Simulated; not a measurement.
Input structure:

```yaml
crystal:
  lattice:
    - [4.55712, 0.00000, 0.00000]
    - [-2.27856, 3.94658, 0.00000]
    - [0.00000, 0.00000, 4.76442]
  atoms:
    - { symbol: Na, position: [0.33333, 0.66667, 0.00000] }
    - { symbol: Na, position: [0.66667, 0.33333, 0.00000] }
    - { symbol: Na, position: [0.00000, 0.00000, 0.50000] }
    - { symbol: N, position: [0.00000, 0.00000, 0.00000] }
```

> Summarise the structure in words.

The formula is Na₃N. It is primitive hexagonal, space group P6/mmm (No. 191). Counting shared atoms by their share gives 3 Na, 1 N, or 4 atoms. N is linked to eight Na at 2.38 to 2.63 Å. The bonds build a three-dimensional framework.

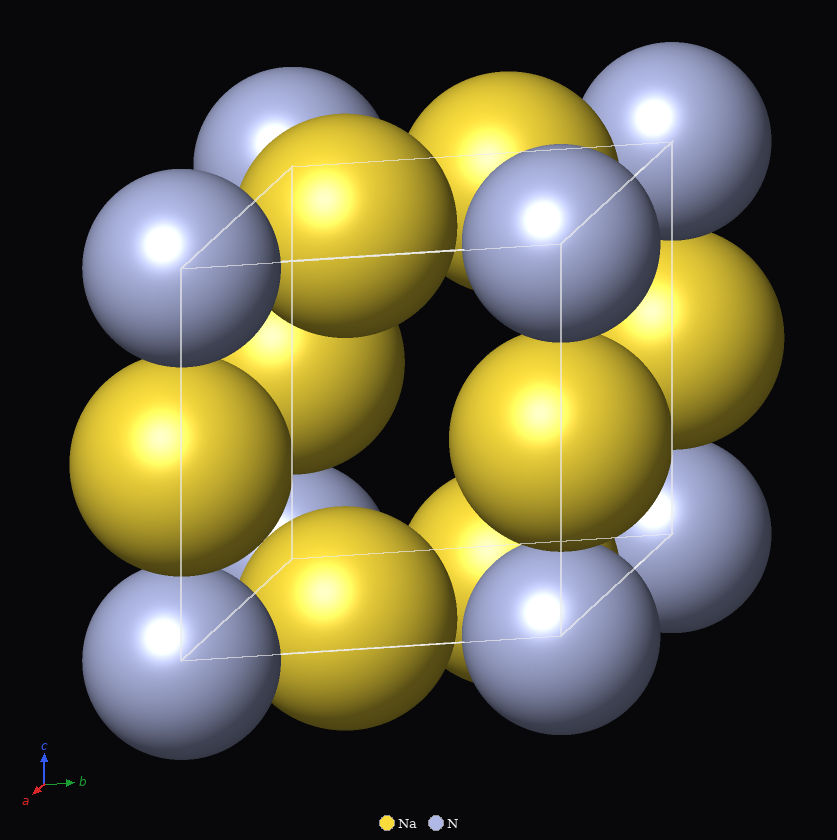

Space-filling drawing of the structure, looking slightly off an axis. The edges of the conventional unit cell are marked. Colours: sodium yellow, nitrogen light blue.

It goes back to a structure listed in the Materials Project. The cell was then strained or its atoms displaced on purpose. A calculation with the program used it as input.

The PBE single point behind this (4 atoms in its input) took 16 s (wall time) on one thread (processor not recorded). Launch command: `dft run input.yaml --threads 1 --pin off --max-ram 1331MiB --backend cpu --events-out ev --progress --plain --runs-dir out`. The program was a development build.
